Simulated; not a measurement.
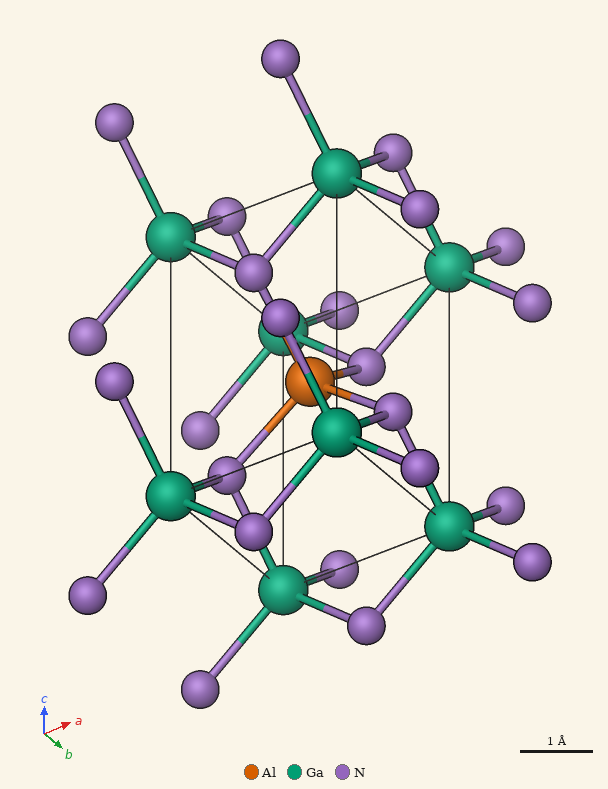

A ball-and-stick rendering, viewed from a general direction. The wireframe shows the simulation cell. Some atoms of the next cells are drawn as well.

The run was set up as follows:
```yaml
crystal:
  lattice:
    - [2.8246737827, 0.0, 0.0]
    - [0.0, 2.8246737827, 0.0]
    - [0.0, 0.0, 4.4223567397]
  atoms:
    - { symbol: Al, position: [0.5, 0.5, 0.5] }
    - { symbol: Ga, position: [0.0, 0.0, 0.0] }
    - { symbol: "N", position: [0.5, 0.0, 0.7390831718] }
    - { symbol: "N", position: [0.0, 0.5, 0.2609168282] }
basis:
  ecutwfc: 500
kpoints:
  mp_grid: { grid: [8, 8, 6] }
hamiltonian:
  xc: r2scan
scf:
  occupations: { method: gaussian, width: 0.05 }
output:
  forces: true
  stress: true
  eigenvalues: true
  write_density: true
  write_potential: true
  elf: true
  volumetric_format: npy
```
Run as:
```sh
dft run input.yaml --threads 1 --pin off --max-ram 2560MiB --backend cpu --events-out ev --progress --plain --runs-dir out
```

Setup: DFT r2SCAN, scalar-relativistic, plane waves, PAW; 500 eV cutoff, the zone sampled with 8×8×6 points, Gaussian smearing of 0.05 eV, no spin polarisation.

Question: Is the electronic structure metallic or gapped?

Answer: An insulator at this level, with a gap of 3.54 eV on the k-mesh (the true edges may lie between mesh points, so the gap can be somewhat smaller).

Question: What pressure does the calculation give for this cell?

Answer: The computed pressure is 64.2 GPa (compressed: it would expand). The stress isn't hydrostatic: its largest component is 69.9 GPa in size.

Source of the structure: a structure listed in the Materials Project. The cell was then strained or its atoms displaced on purpose. It was the input of a calculation with the program.

At this level of theory the cell isn't at rest (compressed, at 64 GPa), so its distances can differ from those at equilibrium, the more so the softer the solid.

Run time: the r2SCAN single point behind this (4 atoms in its input) took 28 s of wall time on one thread of Intel Xeon at 2.5 GHz (Skylake/Cascade Lake), with a peak memory of 0.45 GiB. The host was shared with other jobs. The program was a development build.
